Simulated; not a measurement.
# CH₄N₂O: band-structure calculation

- system: CH₄N₂O (P-42₁m, 16 atoms in the cell)
- method: DFT r2SCAN+D3(BJ), scalar-relativistic, plane waves, PAW, no spin polarisation

The structure derives from an entry of the Crystallography Open Database. Figures and captions count atoms from 1; the log counts them from 0 in places.

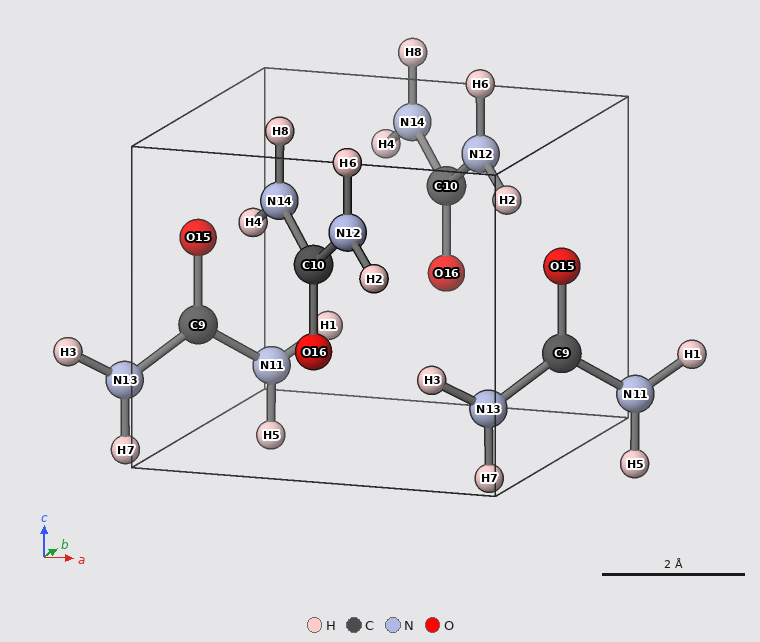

Fig. 1: The input geometry (ball-and-stick view of the cell of the calculation, seen slightly off an axis; atoms are numbered from 1 in the order of the input). An atom can appear more than once, as a periodic image. Near neighbours in the periodic cell (some may lie outside the picture): H has 1 N at 1.01 Å; C has 2 N at 1.34 Å and 1 O at 1.26 Å; N has 1 C at 1.34 Å and 2 H at 1.01 Å; O has 1 C at 1.26 Å.

## Results in brief

| quantity | value |
| --- | --- |
| outcome | converged |
| space group (tolerance 0.01 Å) | P-42₁m (113) |
| electrons treated | 48 |
| free energy | −3311.3461 eV |
| Fermi energy | 2.889 eV |
| gap on the k-point mesh | 5.63 eV |
| gap on the band path | 5.63 eV |
| pressure | 0.00 GPa |
| largest force (length of the vector) | 0.001 eV/Å |
| hardware | 8 threads of Intel Xeon @ 2.50GHz (Skylake/Cascade Lake), 64 GiB of memory available, shared host |
| wall time | 21 s (CPU time 2.6 min) |
| peak memory | 1.4 GiB |

## Notes

Notes on the run: the dispersion correction has no parameters fitted for this combination and takes those fitted for r2SCAN with other terms.

## Input file
```yaml
crystal:
  lattice:
    - [5.4832716849, 0.0, 0.0]
    - [0.0, 5.4832716849, 0.0]
    - [0.0, 0.0, 4.6582777767]
  atoms:
    - { symbol: H, position: [0.2619609645, 0.7619609645, 0.2794558543] }
    - { symbol: H, position: [0.7619609645, 0.7380390355, 0.7205441457] }
    - { symbol: H, position: [0.7380390355, 0.2380390355, 0.2794558543] }
    - { symbol: H, position: [0.2380390355, 0.2619609645, 0.7205441457] }
    - { symbol: H, position: [0.1463552379, 0.6463552379, 0.9566646221] }
    - { symbol: H, position: [0.6463552379, 0.8536447621, 0.0433353779] }
    - { symbol: H, position: [0.8536447621, 0.3536447621, 0.9566646221] }
    - { symbol: H, position: [0.3536447621, 0.1463552379, 0.0433353779] }
    - { symbol: C, position: [0.0, 0.5, 0.3229581268] }
    - { symbol: C, position: [0.5, 0.0, 0.6770418732] }
    - { symbol: "N", position: [0.1479064604, 0.6479064604, 0.1736223937] }
    - { symbol: "N", position: [0.6479064604, 0.8520935396, 0.8263776063] }
    - { symbol: "N", position: [0.8520935396, 0.3520935396, 0.1736223937] }
    - { symbol: "N", position: [0.3520935396, 0.1479064604, 0.8263776063] }
    - { symbol: O, position: [0.0, 0.5, 0.594160407] }
    - { symbol: O, position: [0.5, 0.0, 0.405839593] }
basis:
  ecutwfc: 500
kpoints:
  mp_grid: { grid: [4, 4, 6] }
  band_path:
    path:
      - [[0.0, 0.0, 0.0], [0.0, 0.5, 0.0], [0.5, 0.5, 0.0], [0.0, 0.0, 0.0], [0.0, 0.0, 0.5], [0.0, 0.5, 0.5], [0.5, 0.5, 0.5], [0.0, 0.0, 0.5]]
      - [[0.0, 0.5, 0.0], [0.0, 0.5, 0.5]]
      - [[0.5, 0.5, 0.0], [0.5, 0.5, 0.5]]
    npoints: 10
hamiltonian:
  xc: r2scan
  dispersion: d3bj
scf:
  occupations: { method: gaussian, width: 0.02 }
  n_extra_bands: 40
output:
  forces: true
  stress: true
  eigenvalues: true
  populations: true
  dos: { projected: true, de: 0.02, nscf_kmesh: { grid: [6, 6, 9] } }
  bader: false
  write_density: true
  write_potential: true
  elf: true
  volumetric_format: npy
```

Run as:
```bash
dft run input.yaml --threads 8 --pin off --max-ram 22528MiB --backend cpu --events-out ev --progress --plain --runs-dir out
```

## What the program printed
```
Warning: the engine holds no damping parameters fitted to this dispersion correction and functional, so the run takes those fitted to r2scan beside the three-body term, which d3bj leaves out (hamiltonian.dispersion, under Limitations)
scf.n_extra_bands = 40 over 24 filled bands (N_el = 48.0): the run solves 64 bands
Engine: dft, x86_64-unknown-linux-gnu
Pseudopotentials: kind: paw
Pseudopotential: H, paw, valence charge 1, recommended cutoff 500 eV (meta_gga), H.paw
Pseudopotential: C, paw, valence charge 4, recommended cutoff 500 eV (meta_gga), C.paw
Pseudopotential: N, paw, valence charge 5, recommended cutoff 500 eV (meta_gga), N.paw
Pseudopotential: O, paw, valence charge 6, recommended cutoff 500 eV (meta_gga), O.paw
Functional definition: r2SCAN
  parameter k0 = 0.174
  parameter k1 = 0.065
  parameter a1 = 4.9479
  exchange = r2scan_x(k0 = k0, k1 = k1, a1 = a1)
  correlation = r2scan_c
Crystal: 16 atoms, lattice volume = 140.057 Å³
Basis set: ecut = 500 eV, 3561 PW (Γ), exchange–correlation on 160×160×144 points (64 copies of the dense FFT grid, shifted against one another)
Bands: 64, of which v1, the nominal top of the filled ones, is band 24 counted from 1 (23 counted from 0)
Symmetry: 8 space group operations
Space group: P-421m (ITA 113), of the structure as read, at distance tolerance 5.2e-5 Å
k-points: 24 of 96 (time reversal used)
Non-local potential: H, projectors of the file, l = 0: 2, l = 1: 1
Non-local potential: C, projectors of the file, l = 0: 2, l = 1: 2, l = 2: 1
Non-local potential: N, projectors of the file, l = 0: 2, l = 1: 2, l = 2: 1
Non-local potential: O, projectors of the file, l = 0: 2, l = 1: 2, l = 2: 1
PAW form: soft (Blöchl's): semilocal exchange-correlation on the pseudo side does not see the compensation charge
PAW frozen core: C, regenerated for the run's functional (the file was generated under x = pbe(κ = 0.804, μ = 0.2195149727645171), c = pbe(β = 0.06672455060314922))
PAW frozen core: N, regenerated for the run's functional (the file was generated under x = pbe(κ = 0.804, μ = 0.2195149727645171), c = pbe(β = 0.06672455060314922))
PAW frozen core: O, regenerated for the run's functional (the file was generated under x = pbe(κ = 0.804, μ = 0.2195149727645171), c = pbe(β = 0.06672455060314922))
PAW one-centre angular grid: H, 302 points (default); XC on 160 Gauss nodes
PAW one-centre angular grid: C, 302 points (default); XC on 239 of its mesh's 2573 points in the sphere
PAW one-centre angular grid: N, 302 points (default); XC on 160 Gauss nodes
PAW one-centre angular grid: O, 302 points (default); XC on 160 Gauss nodes
Initial density: superposition of atomic densities (neutral atoms: chi_scale 0, normalization atom), corrected by the library's trained network
Initial wavefunctions: pseudopotential atomic-orbital guess
Functional: x = r2scan, c = r2scan; τ floored in thin density (d = 2e-4 eV/Å³)
SCF iter   1: F=—  HF=-3311.531747 eV  |F-HF|=—  |Δ(HF+E_count)|=         —  Δρ=9.57e-3  dr2=1.11e-1  dr2_τ=1.53e0  ethr=1.77e-3  ⟨swp⟩=6.1  Hψ=7692  notcnv=0  defer=284
preconditioner: auto → Resta (q_TF=auto, 2.282 Å⁻¹)  ε∞=1.8  [insulator: Δε(μ)=5.520 eV  Ē_g=24.022 eV  σ=0.020 eV  W_gap=1.00  n_scr=26 (ndim 8)  ℏωp=21.7 eV  f_vac=0.175  D(μ)=0.00/eV (n_scr^D=0)  ε∞_Penn≈1.8]
SCF iter   2: F=—  HF=-3311.352287 eV  |F-HF|=—  |Δ(HF+E_count)|=   1.79e-1  Δρ=4.78e-3  dr2=1.08e-2  dr2_τ=4.71e-3  ethr=2.32e-4  ⟨swp⟩=2.2  Hψ=2485  notcnv=0  defer=831
SCF iter   3: F=—  HF=-3311.345728 eV  |F-HF|=—  |Δ(HF+E_count)|=   6.56e-3  Δρ=2.00e-3  dr2=2.40e-3  dr2_τ=2.83e-4  ethr=2.26e-5  ⟨swp⟩=2.2  Hψ=1407  notcnv=0  defer=831
SCF iter   4: F=—  HF=-3311.346067 eV  |F-HF|=—  |Δ(HF+E_count)|=   3.39e-4  Δρ=4.71e-4  dr2=1.77e-4  dr2_τ=4.30e-5  ethr=5.00e-6  ⟨swp⟩=3.0  Hψ=1396  notcnv=0  defer=831
SCF iter   5: F=—  HF=-3311.346077 eV  |F-HF|=—  |Δ(HF+E_count)|=   9.43e-6  Δρ=9.79e-5  dr2=6.87e-6  dr2_τ=1.68e-6  ethr=3.68e-7  ⟨swp⟩=2.8  Hψ=1536  notcnv=0  defer=831
SCF iter   6: F=—  HF=-3311.346081 eV  |F-HF|=—  |Δ(HF+E_count)|=   3.96e-6  Δρ=3.24e-5  dr2=1.03e-6  dr2_τ=2.01e-7  ethr=1.43e-8  ⟨swp⟩=2.0  Hψ=1241  notcnv=0  defer=831
SCF iter   7: F=-3311.346082 eV  HF=-3311.346082 eV  |F-HF|=5.75e-8  |Δ(HF+E_count)|=   9.34e-7  Δρ=6.17e-6  dr2=4.01e-8  dr2_τ=3.46e-9  ethr=2.08e-10  ⟨swp⟩=16.2  Hψ=13007  notcnv=0
SCF 1 converged in 7 iterations: F = -3311.346082 eV  dr2 = 4.01e-8
  greatest PAW one-centre occupation: 0.875 electrons in one spin orbital (limit 2), on the O atom at site 15 (counted from 0), in its partial waves of l = 0
NSCF: frozen V_eff on 93 k-points
NSCF: frozen V_eff on 50 k-points
SCF converged after 7 iterations
Free energy (F): -3311.346082 eV
Harris-Foulkes:  -3311.346082 eV  (|F-HF|=5.75e-8)
Internal energy: -3311.346082 eV  (E = F + TS)
E sigma→0 (E₀):  -3311.346082 eV
Fermi energy:    2.888779 eV
--- Per-component energies (eV) ---
  E_band       = -395.334458
  E_kinetic    = 1179.669520
  E_local      = -3196.310086  (includes V_loc(G=0)·N_el)
  E_nonlocal   = 344.658577
  E_hartree    = 1092.513399
  E_xc         = -547.192465
  E_vxc        = -780.591441  (∫ρ·V_xc dr)
  E_paw        = -1046.150015  (= ΣΔE_a)
  E_vpaw       = -177.413611  (= ΣTr[D̂ρ^β])
  E_aug_tail   = -0.001574  (compensation charges beyond the density's cutoff)
  E_vtau       = 49.627093  (kinetic-family band-sum trace: ∫τ·v_τ [+ j·A + Jᵃ·Aᵃ] dr)
  E_ewald      = -1137.809681
  E_disp       = -0.492070  (pairwise vdW)
  E_core_change = -0.231688  (= ΣΔE_core)
  E_smearing   = -0.000000  (= −TS)
  E_closure    = 0.000000  (closes the sum)
  Σ components = -3311.346082   (vs F -3311.346082, Δ=0.00e0)
--- Forces (eV/Å), atoms counted from 1 ---
  atom   1  H     -0.00006196    -0.00006196     0.00026816
  atom   2  H     -0.00006196     0.00006196    -0.00026816
  atom   3  H      0.00006196     0.00006196     0.00026816
  atom   4  H      0.00006196    -0.00006196    -0.00026816
  atom   5  H     -0.00008831    -0.00008831    -0.00096070
  atom   6  H     -0.00008831     0.00008831     0.00096070
  atom   7  H      0.00008831     0.00008831    -0.00096070
  atom   8  H      0.00008831    -0.00008831     0.00096070
  atom   9  C     -0.00000000     0.00000000     0.00004235
  atom  10  C      0.00000000    -0.00000000    -0.00004235
  atom  11  N     -0.00046290    -0.00046290     0.00066356
  atom  12  N     -0.00046290     0.00046290    -0.00066356
  atom  13  N      0.00046290     0.00046290     0.00066356
  atom  14  N      0.00046290    -0.00046290    -0.00066356
  atom  15  O      0.00000000     0.00000000     0.00008586
  atom  16  O      0.00000000    -0.00000000    -0.00008586
  max |Σ_I F_I| component: 6.07e-18 eV/Å
--- Stress (GPa, compression-positive) ---
       -0.005442       0.000000       0.000000
        0.000000      -0.005442      -0.000000
        0.000000      -0.000000       0.004957
  P = ⅓ Tr σ = -0.0020 GPa (-0.020 kbar)
--- Band table (eV; the first three rows and the last of 24) ---
  k-point 0: bands = ["-21.5846", "-21.3646", "-17.8656", "-17.8252", "-16.7361", "-16.7361", "-10.2499", "-9.5141", "-8.6797", "-7.6769", "-7.6769", "-7.6446", "-6.2048", "-6.2048", "-4.5356", "-4.5356", "-4.2381", "-3.7366", "-1.1824", "-1.1824", "-1.1293", "-0.6148", "-0.6148", "0.0735", "5.7041", "6.5849", "6.5849", "8.6169", "9.7735", "10.4346", "10.4589", "10.4589", "11.4636", "11.6871", "12.0927", "12.4824", "13.3446", "13.3446", "13.3958", "13.6141", "13.6141", "13.8669", "14.3602", "14.8203", "16.4149", "16.4149", "17.7587", "17.9084", "17.9084", "18.6429", "18.6429", "19.1858", "19.9076", "20.7590", "20.7590", "20.7717", "20.7928", "21.2760", "21.8802", "22.9172", "22.9172", "23.7154", "23.7154", "24.1031"]
  k-point 1: bands = ["-21.5519", "-21.3453", "-18.0392", "-17.7998", "-16.7287", "-16.7287", "-10.1308", "-9.4732", "-8.4474", "-7.7586", "-7.7586", "-7.5322", "-6.1845", "-6.1845", "-4.5375", "-4.5375", "-4.5172", "-4.0490", "-1.0823", "-1.0623", "-1.0623", "-0.6222", "-0.6222", "0.0293", "5.9708", "6.6817", "6.6817", "8.7882", "9.7111", "9.9751", "10.3559", "10.3559", "10.5665", "11.7701", "12.4702", "12.5218", "12.9929", "12.9929", "13.2555", "13.8409", "13.8409", "14.4971", "14.6845", "15.8544", "16.3988", "16.3988", "17.4356", "17.4356", "17.5066", "19.0885", "19.0885", "19.2741", "19.8477", "19.9555", "20.7060", "20.7060", "20.7813", "21.0580", "21.8905", "22.9433", "22.9433", "23.7918", "24.4122", "24.4122"]
  k-point 2: bands = ["-21.4814", "-21.3069", "-18.2691", "-17.8650", "-16.7137", "-16.7137", "-9.8876", "-9.4355", "-7.9165", "-7.9165", "-7.8089", "-7.2167", "-6.1267", "-6.1267", "-5.1599", "-4.7975", "-4.5689", "-4.5689", "-0.9735", "-0.8910", "-0.8910", "-0.5510", "-0.5510", "-0.0742", "6.5647", "6.8696", "6.8696", "8.4722", "9.5684", "9.5727", "10.1967", "10.1967", "10.3697", "11.7600", "11.9556", "12.4970", "12.4970", "12.8462", "13.7473", "13.7473", "13.9859", "14.3722", "15.6007", "16.6233", "16.6233", "17.2296", "17.6811", "17.6811", "18.1880", "18.2887", "18.7124", "18.7124", "19.1605", "19.9234", "20.7692", "20.7692", "20.8068", "20.8953", "22.8057", "23.1215", "23.1215", "23.3432", "23.8802", "24.5228"]
  k-point 23: bands = ["-21.3652", "-21.3652", "-18.1346", "-18.1346", "-16.7257", "-16.7257", "-9.5715", "-9.5715", "-8.0354", "-8.0354", "-7.1507", "-7.1507", "-6.1323", "-6.1323", "-5.4199", "-5.4199", "-4.6027", "-4.6027", "-0.9461", "-0.9461", "-0.4988", "-0.4988", "-0.1825", "-0.1825", "6.7652", "6.7652", "8.8508", "8.8508", "9.0098", "9.0098", "9.8189", "9.8189", "10.1359", "10.1359", "12.5879", "12.5879", "12.7955", "12.7955", "14.0034", "14.0034", "14.3688", "14.3688", "14.6641", "14.6641", "14.8289", "14.8289", "17.5179", "17.5179", "19.1667", "19.1667", "19.7904", "19.7904", "20.1792", "20.1792", "20.2781", "20.2781", "21.7736", "21.7736", "22.0447", "22.0447", "24.2442", "24.2442", "24.8877", "24.8877"]
--- Löwdin populations: 16 sites ---
  site symbol       q [e]
     0      H      0.6716
     1      H      0.6716
     2      H      0.6716
     3      H      0.6716
     4      H      0.6743
     5      H      0.6743
     6      H      0.6743
     7      H      0.6743
     8      C      3.4306
     9      C      3.4306
    10      N      5.5000
    11      N      5.5000
    12      N      5.5000
    13      N      5.5000
    14      O      6.5777
    15      O      6.5777
  spilling = 0.012495 (of n_electrons = 48.000000)
```

## File populations.tsv
```
# site	symbol	l	j	q
# orbitals = lowdin
# n_electrons = 48.000000
# spilling = 0.012495
0	H	0_1S	-	0.671582
1	H	0_1S	-	0.671582
2	H	0_1S	-	0.671582
3	H	0_1S	-	0.671582
4	H	0_1S	-	0.674334
5	H	0_1S	-	0.674334
6	H	0_1S	-	0.674334
7	H	0_1S	-	0.674334
8	C	0_2S	-	0.833564
8	C	1_2P	-	2.597064
9	C	0_2S	-	0.833564
9	C	1_2P	-	2.597064
10	N	0_2S	-	1.221165
10	N	1_2P	-	4.278816
11	N	0_2S	-	1.221165
11	N	1_2P	-	4.278816
12	N	0_2S	-	1.221165
12	N	1_2P	-	4.278816
13	N	0_2S	-	1.221165
13	N	1_2P	-	4.278816
14	O	0_2S	-	1.671112
14	O	1_2P	-	4.906597
15	O	0_2S	-	1.671112
15	O	1_2P	-	4.906597
```

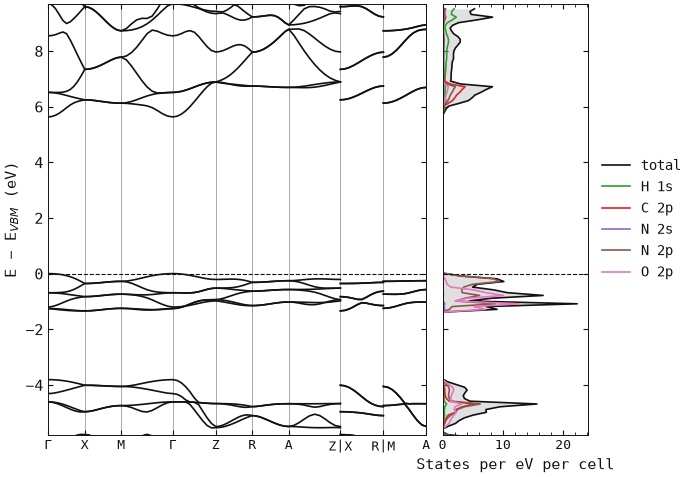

Fig. 2: Band structure along Γ–X–M–Γ–Z–R–A–Z|X–R|M–A and density of states (projected on Löwdin-orthogonalised atomic shells), with energies from the valence-band top. There is a gap of 5.63 eV on this path, direct, at Γ.

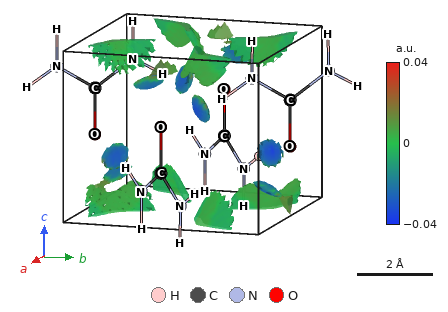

Fig. 3: Non-covalent interaction (NCI) plot: the surface where the reduced density gradient is 0.6, for densities under 0.05 a.u., coloured by sign(λ₂)ρ; seen slightly off an axis. The outline is the cell set on symmetry axes. H···O (2.0 Å): a hydrogen bond (blue, attractive) (×2) H···O (1.9 Å): a hydrogen bond (blue, attractive) (×4) Between N and H on one side and N and H on the other: a weak, van der Waals-like contact (green) (×4) The fields are those of the smooth PAW valence density.

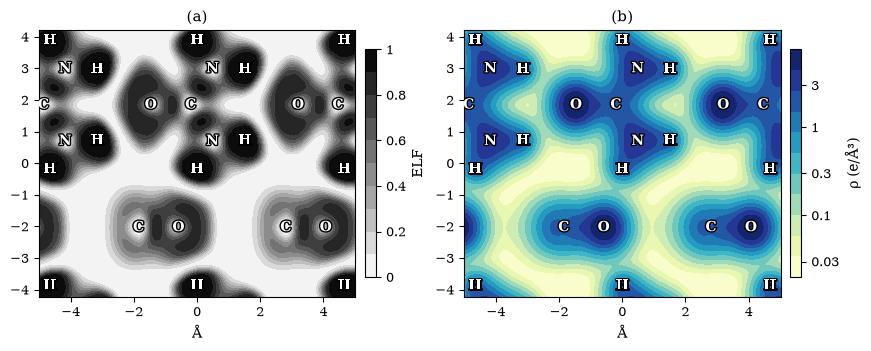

Fig. 4: (a) ELF; (b) valence electron density on the (110) plane of the conventional cell. Atoms in the plane: H, C, N and O. C–O (1.26 Å): the density is about 3 e/Å³ at the midpoint; the ELF peaks at about 0.90 between the atoms (inside overlapping PAW spheres, so only a guide) (a multiple bond by its length, whose ELF region spreads away from the axis). C–N (1.34 Å): the density is about 2.5 e/Å³ at the midpoint; the ELF peaks at about 0.90 between the atoms (a covalent bond). Away from the nuclei the density in this plane falls to 0.01 e/Å³ at its lowest.
